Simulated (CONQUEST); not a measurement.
# Pb: 7 runs along one coordinate

System: Pb (Fm-3m, 2 atoms in the cell).
Method: Kohn-Sham DFT of a periodic cell, PBEsol, PseudoDojo NC PBEsol, no spin polarisation (CONQUEST 1.3).

The 7 runs differ only in the geometry, by an even scaling of the cell at fixed fractional positions. The structure derives from an entry of the Crystallography Open Database.

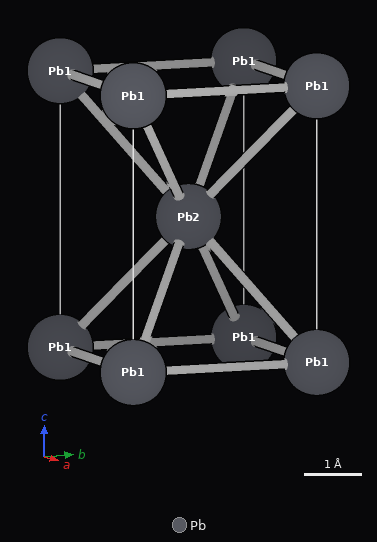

Figure 1. The structure of run 4 (ball-and-stick view of the cell of the calculation, seen slightly off an axis; atoms are numbered from 1 in the order of the input). An atom can appear more than once, as a periodic image.

### Input of run 4
```
IO.Title Pb
IO.Coordinates coords.dat
IO.FractionalAtomicCoords T
IO.Iprint 2
IO.Iprint_init 1
General.NumberOfSpecies 1
General.PseudopotentialType hamann
AtomMove.TypeOfRun static
AtomMove.FullStress T
Grid.PointsAlongX 36
Grid.PointsAlongY 36
Grid.PointsAlongZ 48
DM.SolutionMethod diagon
Diag.MPMesh T
Diag.GammaCentred T
Diag.MPMeshX 8
Diag.MPMeshY 8
Diag.MPMeshZ 6
Diag.kT 0.00183747
minE.SCTolerance 1e-6
SC.MaxIters 100
IO.AtomChargeOutput T
%block ChemicalSpeciesLabel
1 207.200 Pb
%endblock
```

Command:
```bash
OMP_NUM_THREADS=1 Conquest
```

Lattice vectors (Å) and fractional positions of run 4:
```
   3.500207    0.000000    0.000000
   0.000000    3.500207    0.000000
   0.000000    0.000000    4.950040
Pb  0.000000  0.000000  0.000000
Pb  0.500000  0.500000  0.500000
```

Run 6 has the same physical settings and fractional positions; its lattice vectors (Å) are:
```
   3.546267    0.000000    0.000000
   0.000000    3.546267    0.000000
   0.000000    0.000000    5.015180
```

### Results, with one run withheld

| run | volume per atom (Å³) | free energy per atom, from the lowest run given (meV) | pressure (GPa) |
| --- | --- | --- | --- |
| 1 | 28.503 | 19.02 | 3.69 |
| 2 | 29.110 | 7.97 | 2.16 |
| 3 | 29.716 | 1.87 | 0.94 |
| 4 | 30.323 | 0.00 | 0.16 |
| 5 | 30.929 | 0.15 | −0.51 |
| 6 | 31.535 | ? | ? |
| 7 | 32.142 | 10.82 | −2.23 |

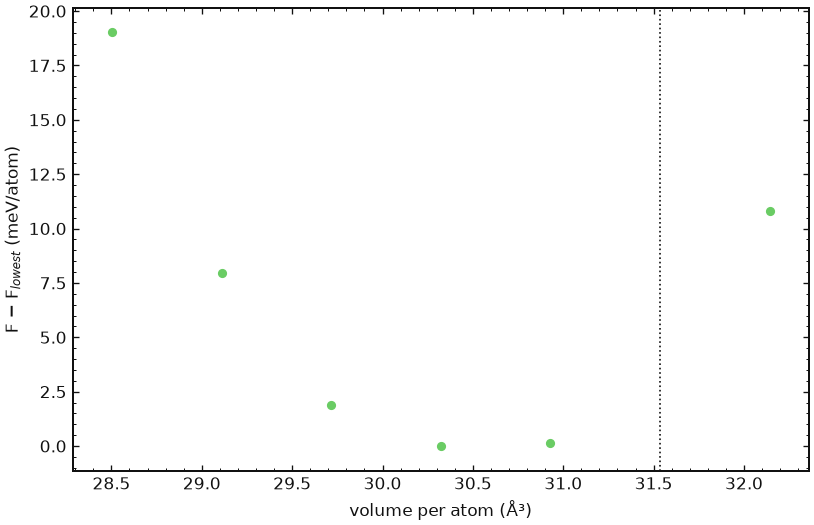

Figure 2. Free energy per atom of the runs given; the dotted line marks run 6.

Fit the runs given and predict run 6.

A cubic polynomial in V^(−2/3) (the Birch–Murnaghan form), fitted to the 6 runs given, misses them by at most 0.47 meV per atom. With x = V^(−2/3) − 0.10339 Å⁻², it reads F = 0.052009 + 1442.2 x + 9.0288e+05 x² + 9.8018e+06 x³ (meV per atom). At run 6 it gives 4.38 meV per atom, and the run itself gives 3.85. The slope of the fit gives a pressure −dF/dV of −1.37 GPa there, and the run prints −1.35 GPa. The fit has its minimum at 30.437 Å³ per atom, where V d²F/dV² gives 43.3 GPa: the bulk modulus at this level, since symmetry fixes the shape and the positions.

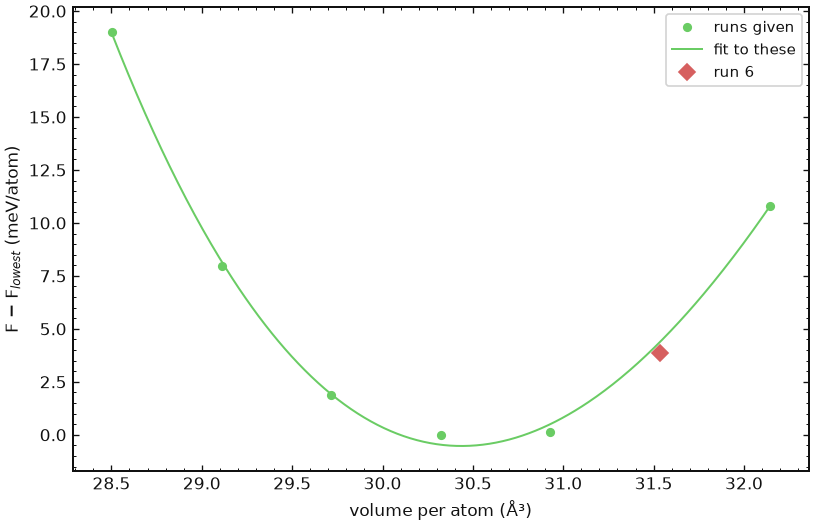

Figure 3. The fit and the withheld run.

### Some lines of the output (run 6)
```
[...]
          DFT Total Energy                 :      -140.510736333503814 Ha
          Free Energy (E-TS)               :      -140.514395543220360 Ha
          DFT Total Energy                 :      -140.513613809859407 Ha
          Free Energy (E-TS)               :      -140.514166496003810 Ha
          DFT Total Energy                 :      -140.513736813537491 Ha
          Free Energy (E-TS)               :      -140.514164298631187 Ha
          DFT Total Energy                 :      -140.513737296073032 Ha
          Free Energy (E-TS)               :      -140.514164520333139 Ha
          DFT Total Energy                 :      -140.513737569910745 Ha
          Free Energy (E-TS)               :      -140.514164245364867 Ha
          DFT Total Energy                 :      -140.513737288747222 Ha
      | Free Energy as E-TS      =      -140.514164245364867 Ha
      |* DFT total energy        =      -140.513737288747222 Ha
    force: Average pressure:     -1.35095922 GPa
```

Notes: Spin–orbit coupling is left out, which matters for Pb. With a small basis of atomic orbitals these values can differ much from converged plane-wave results.

Run times: 7 timed runs behind this (PBEsol equation of state) took 28 to 34 s of wall time each (median 31 s), on one thread of Intel Xeon Platinum 8488C (Sapphire Rapids). The hosts were shared with other jobs, which can slow a run.
